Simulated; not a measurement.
## Geometry relaxation, with input and output: TiSi₂

- system: TiSi₂ (Fddd, 6 atoms in the cell)
- method: DFT PBEsol, scalar-relativistic, plane waves, PAW, no spin polarisation

The structure derives from an entry of the Crystallography Open Database. It belongs to a series of runs on one base structure; here: volume × 0.94, shape and atoms relaxed.

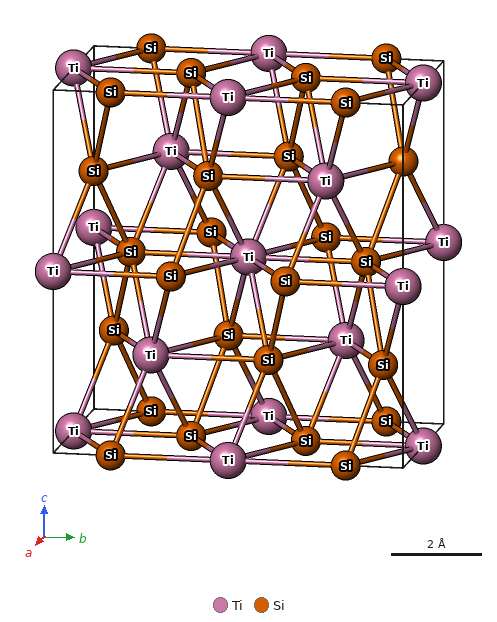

Fig. 1: The structure as given in the input (ball-and-stick view of the cell 4 times as large as that of the calculation, set on its symmetry axes, seen slightly off an axis).

## The input
```yaml
crystal:
  lattice:
    - [0.0, 4.0002705542, 4.1706932298]
    - [2.3312706549, 0.0, 4.1706932298]
    - [2.3312706549, 4.0002705542, 0.0]
  atoms:
    - { symbol: Ti, position: [0.75, 0.75, 0.75] }
    - { symbol: Ti, position: [0.5, 0.5, 0.5] }
    - { symbol: Si, position: [0.0860378998, 0.4139621002, 0.0860378998] }
    - { symbol: Si, position: [0.4139621002, 0.0860378998, 0.4139621002] }
    - { symbol: Si, position: [0.1639621002, 0.8360378998, 0.1639621002] }
    - { symbol: Si, position: [0.8360378998, 0.1639621002, 0.8360378998] }
basis:
  ecutwfc: 420
kpoints:
  mp_grid: { grid: [10, 10, 10] }
hamiltonian:
  xc: pbesol
scf:
  occupations: { method: gaussian, width: 0.1 }
output:
  forces: true
  stress: true
  eigenvalues: true
relax:
  adjacent_minimum: "off"
  f_tol: 0.01
  max_steps: 30
  cell: { stress_tol: 0.1, fix: [volume] }
```

Hardware: 1 thread of Intel Xeon @ 2.50GHz (Skylake/Cascade Lake), 192 GiB of memory available, shared host.

Launched with:
```bash
dft run input.yaml --threads 1 --pin off --max-ram 2560MiB --backend cpu --events-out ev --progress --plain --runs-dir out
```

## What the program printed
```
Engine: dft, x86_64-unknown-linux-gnu
Pseudopotentials: kind: paw
Pseudopotential: Ti, paw, valence charge 12, recommended cutoff 420 eV (normal), Ti.paw
Pseudopotential: Si, paw, valence charge 4, recommended cutoff 420 eV (normal), Si.paw
Functional definition: PBEsol
  exchange = pbesol_x
  correlation = pbesol_c
Crystal: 6 atoms, lattice volume = 77.789 Å³
Basis set: ecut = 420 eV, 1519 PW (Γ), exchange–correlation on 80×64×64 points (8 copies of the dense FFT grid, shifted against one another)
Bands: 26, of which v1, the nominal top of the filled ones, is band 20 counted from 1 (19 counted from 0)
Symmetry: 8 space group operations
Space group: Fddd (ITA 70), of the structure as read, at distance tolerance 4.3e-5 Å
k-points: 171 of 1000
Non-local potential: Ti, projectors of the file, l = 0: 3, l = 1: 2, l = 2: 3, l = 3: 1
Non-local potential: Si, projectors of the file, l = 0: 2, l = 1: 2, l = 2: 2
PAW form: soft (Blöchl's): semilocal exchange-correlation on the pseudo side does not see the compensation charge
PAW frozen core: Ti, regenerated for the run's functional, and the local potential with it (the file was generated under x = pbe(κ = 0.804, μ = 0.2195149727645171), c = pbe(β = 0.06672455060314922))
PAW frozen core: Si, regenerated for the run's functional, and the local potential with it (the file was generated under x = pbe(κ = 0.804, μ = 0.2195149727645171), c = pbe(β = 0.06672455060314922))
PAW one-centre angular grid: Ti, 590 points (default); XC on 64 Gauss nodes
PAW one-centre angular grid: Si, 110 points (default); XC on 64 Gauss nodes
Initial density: superposition of atomic densities (neutral atoms: chi_scale 0, normalization atom), corrected by the library's trained network
Initial wavefunctions: pseudopotential atomic-orbital guess
Functional: x = pbesol(κ = 0.804, μ = 0.12345679012345678), c = pbesol(β = 0.046)
SCF iter   1: F=—  HF=-7437.645285 eV  |F-HF|=—  |Δ(HF+E_count)|=         —  Δρ=4.63e-3  dr2=2.46e-2  ethr=1.77e-3  ⟨swp⟩=6.1  Hψ=22340  notcnv=0
preconditioner: auto → Kerker (q_TF=auto, 2.442 Å⁻¹)  [metal: Δε(μ)=0.012 eV  Ē_g=6.745 eV  σ=0.100 eV  W_gap=0.06  n_scr=16 (ndim 8)  ℏωp=20.6 eV  f_vac=0.000  D(μ)=2.02/eV (n_scr^D=12)]
SCF iter   2: F=—  HF=-7437.640978 eV  |F-HF|=—  |Δ(HF+E_count)|=   4.31e-3  Δρ=2.74e-3  dr2=8.38e-3  ethr=6.16e-5  ⟨swp⟩=1.0  Hψ=5814  notcnv=0  defer=4
SCF iter   3: F=—  HF=-7437.638829 eV  |F-HF|=—  |Δ(HF+E_count)|=   2.15e-3  Δρ=2.39e-4  dr2=4.88e-5  ethr=2.09e-5  ⟨swp⟩=2.0  Hψ=6122  notcnv=0  defer=4
SCF iter   4: F=—  HF=-7437.638819 eV  |F-HF|=—  |Δ(HF+E_count)|=   9.90e-6  Δρ=9.76e-5  dr2=7.58e-6  ethr=1.22e-7  ⟨swp⟩=2.6  Hψ=7442  notcnv=0  defer=4
SCF iter   5: F=—  HF=-7437.638818 eV  |F-HF|=—  |Δ(HF+E_count)|=   1.58e-6  Δρ=2.22e-5  dr2=2.48e-7  ethr=1.89e-8  ⟨swp⟩=2.9  Hψ=7602  notcnv=0  defer=4
SCF iter   6: F=-7437.638818 eV  HF=-7437.638818 eV  |F-HF|=1.12e-8  |Δ(HF+E_count)|=   2.75e-8  Δρ=4.25e-6  dr2=1.49e-8  ethr=2.50e-10  ⟨swp⟩=8.5  Hψ=18635  notcnv=0
SCF 1 converged in 6 iterations: F = -7437.638818 eV  dr2 = 1.49e-8
  greatest PAW one-centre occupation: 0.999 electrons in one spin orbital (limit 2), on the Ti atom at site 1 (counted from 0), in its partial waves of l = 0
relax step   1: F+E_penalty+E_count = -7437.63881752 eV  Δ(F+E_penalty+E_count) = +0.000e0 eV  max|allowed force component| = 1.494e-2 eV/Å  Δτ_max = 0.0000 Å  P = +10.779 GPa  Ω = 77.789 Å³  fix = [volume]  reactions: volume +10.779 GPa  (6 SCF iters, dr2 threshold 1.00e-7 eV, accepted)
Initial density: handed on by an earlier stage of this run
Initial wavefunctions: those handed on with the density
iter 1 solved again at ethr=4.62e-7 eV; its pass at ethr=3.10e-3 eV (dr2=1.85e-4 eV) is discarded
SCF iter   1: F=—  HF=-7437.639746 eV  |F-HF|=—  |Δ(HF+E_count)|=         —  Δρ=5.57e-4  dr2=2.26e-4  ethr=4.62e-7  ⟨swp⟩=2.0  Hψ=22361  notcnv=0
preconditioner: auto → Kerker (q_TF=auto, 2.442 Å⁻¹)  [metal: Δε(μ)=0.036 eV  Ē_g=6.753 eV  σ=0.100 eV  W_gap=0.20  n_scr=16 (ndim 8)  ℏωp=20.6 eV  f_vac=0.000  D(μ)=2.08/eV (n_scr^D=16)]
SCF iter   2: F=—  HF=-7437.639689 eV  |F-HF|=—  |Δ(HF+E_count)|=   5.69e-5  Δρ=3.03e-4  dr2=7.21e-5  ethr=4.62e-7  ⟨swp⟩=1.0  Hψ=4446  notcnv=0
SCF iter   3: F=—  HF=-7437.639661 eV  |F-HF|=—  |Δ(HF+E_count)|=   2.78e-5  Δρ=3.87e-5  dr2=1.08e-6  ethr=1.80e-7  ⟨swp⟩=2.4  Hψ=7059  notcnv=0
iter 4 did not close the SCF: its close was put off for the readings that it lacked (scf_convergence_deferred on its scf_iter line)
SCF iter   4: F=-7437.639661 eV  HF=-7437.639661 eV  |F-HF|=2.68e-8  |Δ(HF+E_count)|=   3.11e-7  Δρ=8.05e-6  dr2=3.66e-8  ethr=2.71e-9  ⟨swp⟩=2.5  Hψ=6897  notcnv=0
iter 5 did not close the SCF: its close was put off for the readings that it lacked (scf_convergence_deferred on its scf_iter line)
SCF iter   5: F=-7437.639661 eV  HF=-7437.639661 eV  |F-HF|=2.36e-10  |Δ(HF+E_count)|=   5.50e-9  Δρ=2.27e-6  dr2=1.82e-9  ethr=9.16e-11  ⟨swp⟩=2.1  Hψ=7277  notcnv=0
SCF iter   6: F=-7437.639661 eV  HF=-7437.639661 eV  |F-HF|=2.55e-11  |Δ(HF+E_count)|=  5.09e-11  Δρ=2.95e-7  dr2=5.16e-11  ethr=4.55e-12  ⟨swp⟩=1.0  Hψ=12800  notcnv=0
SCF 2 converged in 6 iterations: F = -7437.639661 eV  dr2 = 5.16e-11
relax step   2: F+E_penalty+E_count = -7437.63966057 eV  Δ(F+E_penalty+E_count) = -8.431e-4 eV  max|allowed force component| = 1.390e-3 eV/Å  Δτ_max = 0.0010 Å  P = +10.650 GPa  Ω = 77.789 Å³  energy of the carried Pulay correction = +5.143e-18 eV  fix = [volume]  reactions: volume +10.650 GPa  (6 SCF iters, dr2 threshold 6.00e-7 eV, accepted)
iter 1 solved again at ethr=9.96e-9 eV; its pass at ethr=3.10e-3 eV (dr2=3.99e-6 eV) is discarded
SCF iter   1: F=—  HF=-7437.639690 eV  |F-HF|=—  |Δ(HF+E_count)|=         —  Δρ=8.05e-5  dr2=4.91e-6  ethr=9.96e-9  ⟨swp⟩=2.0  Hψ=21859  notcnv=0
preconditioner: auto → Kerker (q_TF=auto, 2.442 Å⁻¹)  [metal: Δε(μ)=0.032 eV  Ē_g=6.755 eV  σ=0.100 eV  W_gap=0.18  n_scr=16 (ndim 8)  ℏωp=20.6 eV  f_vac=0.000  D(μ)=2.08/eV (n_scr^D=16)]
SCF iter   2: F=—  HF=-7437.639693 eV  |F-HF|=—  |Δ(HF+E_count)|=   2.99e-6  Δρ=4.43e-5  dr2=1.61e-6  ethr=9.96e-9  ⟨swp⟩=1.0  Hψ=4447  notcnv=0
iter 3 did not close the SCF: its close was put off for the readings that it lacked (scf_convergence_deferred on its scf_iter line)
SCF iter   3: F=-7437.639692 eV  HF=-7437.639692 eV  |F-HF|=7.54e-9  |Δ(HF+E_count)|=   6.07e-7  Δρ=5.30e-6  dr2=1.93e-8  ethr=4.03e-9  ⟨swp⟩=2.6  Hψ=6804  notcnv=0
iter 4 did not close the SCF: its close was put off for the readings that it lacked (scf_convergence_deferred on its scf_iter line)
SCF iter   4: F=-7437.639692 eV  HF=-7437.639692 eV  |F-HF|=1.86e-10  |Δ(HF+E_count)|=   5.63e-9  Δρ=9.27e-7  dr2=4.04e-10  ethr=4.83e-11  ⟨swp⟩=2.2  Hψ=6383  notcnv=0
iter 5 did not close the SCF: its close was put off for the readings that it lacked (scf_convergence_deferred on its scf_iter line)
SCF iter   5: F=-7437.639692 eV  HF=-7437.639692 eV  |F-HF|=4.00e-11  |Δ(HF+E_count)|=  1.00e-11  Δρ=2.83e-7  dr2=4.84e-11  ethr=1.01e-12  ⟨swp⟩=2.0  Hψ=7389  notcnv=0
SCF iter   6: F=-7437.639692 eV  HF=-7437.639692 eV  |F-HF|=1.82e-12  |Δ(HF+E_count)|=  9.09e-12  Δρ=3.41e-8  dr2=7.29e-13  ethr=1.00e-12  ⟨swp⟩=1.0  Hψ=9576  notcnv=0
SCF 3 converged in 6 iterations: F = -7437.639692 eV  dr2 = 7.29e-13
relax step   3: F+E_penalty+E_count = -7437.63969228 eV  Δ(F+E_penalty+E_count) = -3.171e-5 eV  max|allowed force component| = 1.040e-3 eV/Å  Δτ_max = 0.0001 Å  P = +10.665 GPa  Ω = 77.789 Å³  fix = [volume]  reactions: volume +10.665 GPa  (6 SCF iters, dr2 threshold 8.98e-8 eV, accepted)
Initial wavefunctions: pseudopotential atomic-orbital guess (no wavefunctions were taken with the density)
iter 1 solved again at ethr=6.09e-8 eV; its pass at ethr=3.10e-3 eV (dr2=2.43e-5 eV) is discarded
SCF iter   1: F=—  HF=-7437.639684 eV  |F-HF|=—  |Δ(HF+E_count)|=         —  Δρ=2.01e-6  dr2=2.64e-10  ethr=6.09e-8  ⟨swp⟩=3.0  Hψ=32676  notcnv=0
eigensolver tolerance schedule: the retry pair's looser diagonalisation over-reported the residual by 92198.39 of it (diagonalisation noise at an unbounded share of the residual, at the tolerance the schedule requests for it); recorded, not acted on — ethr = c·dr2/N_el stays at c = 1.0e-1
SCF iter   2: F=—  HF=-7437.639688 eV  |F-HF|=—  |Δ(HF+E_count)|=   3.58e-6  Δρ=1.04e-6  dr2=7.13e-11  ethr=1.00e-12  ⟨swp⟩=3.0  Hψ=9644  notcnv=0
iter 3 did not close the SCF: its close was put off for the readings that it lacked (scf_convergence_deferred on its scf_iter line)
SCF iter   3: F=-7437.639688 eV  HF=-7437.639688 eV  |F-HF|=2.73e-12  |Δ(HF+E_count)|=  2.65e-10  Δρ=1.24e-7  dr2=1.97e-12  ethr=1.00e-12  ⟨swp⟩=1.0  Hψ=4446  notcnv=0
iter 4 did not close the SCF: its close was put off for the readings that it lacked (scf_convergence_deferred on its scf_iter line)
SCF iter   4: F=-7437.639688 eV  HF=-7437.639688 eV  |F-HF|=1.82e-12  |Δ(HF+E_count)|=  4.55e-12  Δρ=2.54e-8  dr2=3.60e-13  ethr=1.00e-12  ⟨swp⟩=1.0  Hψ=4446  notcnv=0
iter 5 did not close the SCF: its close was put off for the readings that it lacked (scf_convergence_deferred on its scf_iter line)
SCF iter   5: F=-7437.639688 eV  HF=-7437.639688 eV  |F-HF|=9.09e-13  |Δ(HF+E_count)|=  4.55e-12  Δρ=1.43e-8  dr2=8.98e-14  ethr=1.00e-12  ⟨swp⟩=1.0  Hψ=4446  notcnv=0
iter 6 did not close the SCF: its close was put off for the readings that it lacked (scf_convergence_deferred on its scf_iter line)
SCF iter   6: F=-7437.639688 eV  HF=-7437.639688 eV  |F-HF|=9.09e-13  |Δ(HF+E_count)|=  1.82e-12  Δρ=3.65e-9  dr2=7.90e-15  ethr=1.00e-12  ⟨swp⟩=1.0  Hψ=4446  notcnv=0
SCF iter   7: F=-7437.639688 eV  HF=-7437.639688 eV  |F-HF|=0.00e0  |Δ(HF+E_count)|=  9.09e-13  Δρ=1.07e-9  dr2=5.13e-16  ethr=1.00e-12  ⟨swp⟩=1.1  Hψ=9693  notcnv=0
SCF 4 converged in 7 iterations: F = -7437.639688 eV  dr2 = 5.13e-16
relax step   4: F+E_penalty+E_count = -7437.63968792 eV  Δ(F+E_penalty+E_count) = +4.364e-6 eV  max|allowed force component| = 1.035e-3 eV/Å  Δτ_max = 0.0000 Å  P = +10.664 GPa  Ω = 77.789 Å³  fix = [volume]  reactions: volume +10.664 GPa  stress off target by 2.55e-2 GPa on what of the cell is left free  SCF on the basis re-selected at this cell (its energy is not comparable with the rows above)  (7 SCF iters)
```

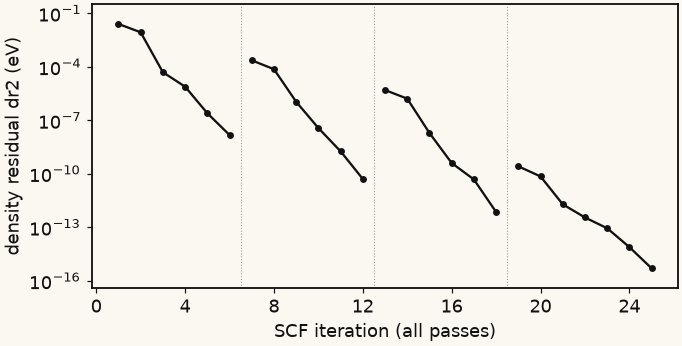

Fig. 2: Convergence of the self-consistent field: density residual dr2 against the SCF iteration. The dotted lines part the SCF passes of the relaxation: geometry steps, rejected trials and re-solves on a re-selected basis. The passes take 6, 6, 6 and 7 iterations.

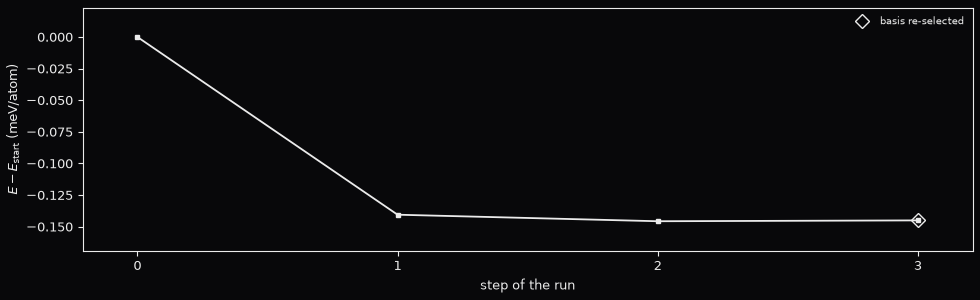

Fig. 3: Progress of the relaxation, step by step (the first geometry is step 0 here and step 1 in the log). The atoms keep their places relative to the cell (all moves are under 0.005 Å). Among the contacts that change: Ti1–Si3 2.688 → 2.683 Å. The space group stays Fddd (No. 70). Over 2 geometry steps the energy falls by 0.1 meV per atom. Largest force component: 0.015 eV/Å at the start, 0.001 eV/Å at the end. The pressure goes from 10.78 to 10.66 GPa. A last SCF at the same geometry on a re-selected plane-wave basis shifts the energy by +0.0 meV per atom. (Atoms are counted from 1 in the order of the input.)

```
basis re-selected at this cell: Δ(F+E_penalty+E_count) = +4.364e-6 eV, ΔP = -0.000 GPa vs the last step (what re-selecting the basis moved, of the pressure what is left beyond the Pulay correction that the steps carried, after the strain that the cell walked since its last selection, with what the two solves' SCF thresholds leave and, on support functions, any second-order correction that the steps lacked; it is no measure of the basis error at this ecutwfc). This SCF's stress stands 2.55e-2 GPa from its target on what of the cell is left free (relax.cell.stress_tol is 1.00e-1 GPa) and its largest allowed force component is 1.03e-3 eV/Å (relax.f_tol is 1.00e-2 eV/Å): within both
SCF converged after 7 iterations
Free energy (F): -7437.639688 eV
Harris-Foulkes:  -7437.639688 eV  (|F-HF|=0.00e0)
Internal energy: -7437.629298 eV  (E = F + TS)
E sigma→0 (E₀):  -7437.634493 eV
Entropy (-TS):   -0.010390 eV (-1.732 meV/atom)
Fermi energy:    13.676767 eV
--- Per-component energies (eV) ---
  E_band       = -168.793223
  E_kinetic    = 731.350613
  E_local      = -1945.944739  (includes V_loc(G=0)·N_el)
  E_nonlocal   = 121.563592
  E_hartree    = 862.275600
  E_xc         = -425.141128
  E_vxc        = -447.434234  (∫ρ·V_xc dr)
  E_paw        = -4041.886872  (= ΣΔE_a)
  E_vpaw       = -352.879909  (= ΣTr[D̂ρ^β])
  E_aug_tail   = 0.000255  (compensation charges beyond the density's cutoff)
  E_ewald      = -2740.251630
  E_core_change = 0.405011  (= ΣΔE_core)
  E_smearing   = -0.010390  (= −TS)
  E_closure    = -0.000000  (closes the sum)
  Σ components = -7437.639688   (vs F -7437.639688, Δ=0.00e0)
--- Forces (eV/Å), atoms counted from 1 ---
  atom   1  Ti    -0.00000000     0.00000000    -0.00000000
  atom   2  Ti     0.00000000     0.00000000     0.00000000
  atom   3  Si     0.00000000    -0.00103499    -0.00000000
  atom   4  Si    -0.00000000     0.00103499    -0.00000000
  atom   5  Si    -0.00000000     0.00103499     0.00000000
  atom   6  Si     0.00000000    -0.00103499     0.00000000
  max |Σ_I F_I| component: 0.00e0 eV/Å
--- Stress (GPa, compression-positive) ---
       10.689940       0.000000      -0.000000
        0.000000      10.653539       0.000000
       -0.000000       0.000000      10.649730
  P = ⅓ Tr σ = 10.6644 GPa (106.644 kbar)
--- Band table (eV; the first three rows and the last of 171) ---
  k-point 0: bands = ["-42.0513", "-42.0096", "-18.6185", "-18.5716", "-18.4899", "-18.4706", "-18.4453", "-18.4208", "0.6183", "6.7215", "7.9599", "8.0993", "8.3755", "9.6506", "10.0056", "11.0343", "11.2412", "11.6884", "11.9163", "12.2877", "12.6671", "15.9226", "17.1154", "17.3192", "17.5453", "17.5904"]
  k-point 1: bands = ["-42.0505", "-42.0104", "-18.6176", "-18.5718", "-18.4931", "-18.4706", "-18.4446", "-18.4213", "0.7319", "6.5793", "7.3761", "7.9718", "8.7416", "9.8380", "10.0684", "10.9854", "11.2570", "11.6120", "12.2542", "12.3059", "12.6497", "15.8028", "17.0962", "17.1859", "17.3882", "17.5601"]
  k-point 2: bands = ["-42.0483", "-42.0125", "-18.6159", "-18.5719", "-18.5025", "-18.4700", "-18.4434", "-18.4217", "1.0655", "6.2182", "6.5012", "7.9382", "8.7537", "9.7288", "10.6101", "10.6610", "11.7133", "11.8420", "12.4417", "12.4853", "12.9287", "15.4698", "16.7721", "16.8528", "17.0502", "17.1416"]
  k-point 170: bands = ["-42.0302", "-42.0302", "-18.5473", "-18.5473", "-18.5391", "-18.5391", "-18.4301", "-18.4301", "2.6422", "2.6422", "8.4353", "8.4353", "8.9032", "8.9032", "10.5510", "10.5510", "12.1229", "12.1229", "12.5896", "12.5896", "14.4382", "14.4382", "17.2281", "17.2281", "17.4896", "17.4896"]
--- Relaxed structure (3 steps of the walk, 3 accepted, 1 SCFs on fresh bases) ---
  F+E_penalty+E_count = -7437.63968792 eV   max|allowed force component| = 1.035e-3 eV/Å   (the final SCF, on the basis selected at the relaxed cell)
  cell:  # Å, volume = 77.7894 Å³
    - [0.0, 3.9930040128094, 4.1795473889576815]
    - [2.3305654775378057, 0.0, 4.1795473889576815]
    - [2.3305654775378057, 3.9930040128094, 0.0]
  atoms:
    - { symbol: Ti, position: [0.7499999999999999, 0.7499999999999999, 0.7499999999999999] }
    - { symbol: Ti, position: [0.5, 0.5, 0.4999999999999999] }
    - { symbol: Si, position: [0.08590106663463651, 0.4140989333653635, 0.08590106663463648] }
    - { symbol: Si, position: [0.4140989333653635, 0.08590106663463651, 0.4140989333653634] }
    - { symbol: Si, position: [0.16409893336536352, 0.8359010666346365, 0.1640989333653634] }
    - { symbol: Si, position: [0.8359010666346363, 0.1640989333653637, 0.8359010666346363] }
```

## Trajectory as extended XYZ (Å, eV, eV/Å), 4 frames, from step=1 to step=4
```
6
Lattice="0.0000 4.0003 4.1707 2.3313 0.0000 4.1707 2.3313 4.0003 0.0000" Properties=species:S:1:pos:R:3:forces:R:3 step=1 energy=-7437.63882 pressure_GPa=10.78
Ti    3.4969    6.0004    6.2560    0.0000   0.0000   0.0000
Ti    2.3313    4.0003    4.1707    0.0000   0.0000   0.0000
Si    1.1656    0.6884    2.0853    0.0000  -0.0149   0.0000
Si    1.1656    3.3119    2.0853    0.0000   0.0149   0.0000
Si    2.3313    1.3118    4.1707    0.0000   0.0149   0.0000
Si    2.3313    6.6888    4.1707    0.0000  -0.0149   0.0000
6
Lattice="0.0000 3.9910 4.1801 2.3314 0.0000 4.1801 2.3314 3.9910 0.0000" Properties=species:S:1:pos:R:3:forces:R:3 step=2 energy=-7437.63966 pressure_GPa=10.65
Ti    3.4971    5.9865    6.2702    0.0000   0.0000   0.0000
Ti    2.3314    3.9910    4.1801    0.0000   0.0000   0.0000
Si    1.1657    0.6857    2.0901    0.0000  -0.0014   0.0000
Si    1.1657    3.3053    2.0901    0.0000   0.0014   0.0000
Si    2.3314    1.3098    4.1801    0.0000   0.0014   0.0000
Si    2.3314    6.6723    4.1801    0.0000  -0.0014   0.0000
6
Lattice="0.0000 3.9930 4.1795 2.3306 0.0000 4.1795 2.3306 3.9930 0.0000" Properties=species:S:1:pos:R:3:forces:R:3 step=3 energy=-7437.63969 pressure_GPa=10.66
Ti    3.4958    5.9895    6.2693    0.0000   0.0000   0.0000
Ti    2.3306    3.9930    4.1795    0.0000   0.0000   0.0000
Si    1.1653    0.6860    2.0898    0.0000  -0.0010   0.0000
Si    1.1653    3.3070    2.0898    0.0000   0.0010   0.0000
Si    2.3306    1.3105    4.1795    0.0000   0.0010   0.0000
Si    2.3306    6.6755    4.1795    0.0000  -0.0010   0.0000
6
Lattice="0.0000 3.9930 4.1795 2.3306 0.0000 4.1795 2.3306 3.9930 0.0000" Properties=species:S:1:pos:R:3:forces:R:3 step=4 energy=-7437.63969 pressure_GPa=10.66
Ti    3.4958    5.9895    6.2693    0.0000   0.0000   0.0000
Ti    2.3306    3.9930    4.1795    0.0000   0.0000   0.0000
Si    1.1653    0.6860    2.0898    0.0000  -0.0010   0.0000
Si    1.1653    3.3070    2.0898    0.0000   0.0010   0.0000
Si    2.3306    1.3105    4.1795    0.0000   0.0010   0.0000
Si    2.3306    6.6755    4.1795    0.0000  -0.0010   0.0000
```

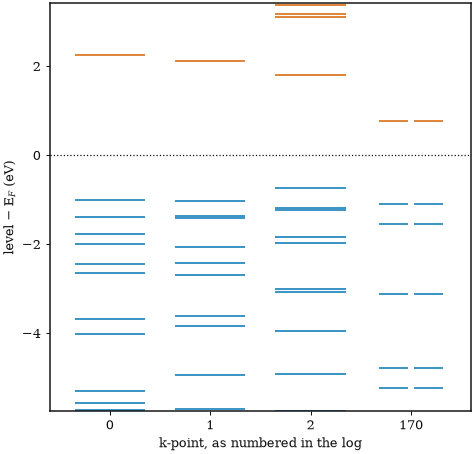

Fig. 4: Kohn–Sham levels near the Fermi level (dotted) at the few k-points that the log prints; levels within 0.02 eV of each other stand side by side. The system is metallic on the full mesh.

## Results in brief

| quantity | value |
| --- | --- |
| outcome | converged |
| space group (tolerance 0.01 Å) | Fddd (70) |
| electrons treated | 40 |
| free energy | −7437.6397 eV |
| Fermi energy | 13.677 eV |
| gap on the k-point mesh | none (metallic) |
| pressure | 10.66 GPa |
| final volume | 77.79 Å³ |
| largest force (length of the vector) at the end | 0.001 eV/Å |
| final cell | a = 5.780 Å, b = 4.785 Å, c = 4.623 Å, α = 75.79°, β = 53.37°, γ = 50.84° |
| wall time | 1.9 min |
| peak memory | 0.64 GiB |

## Remarks

The cell is under a pressure of 10.7 GPa at this level, so it is not at its volume of zero pressure.
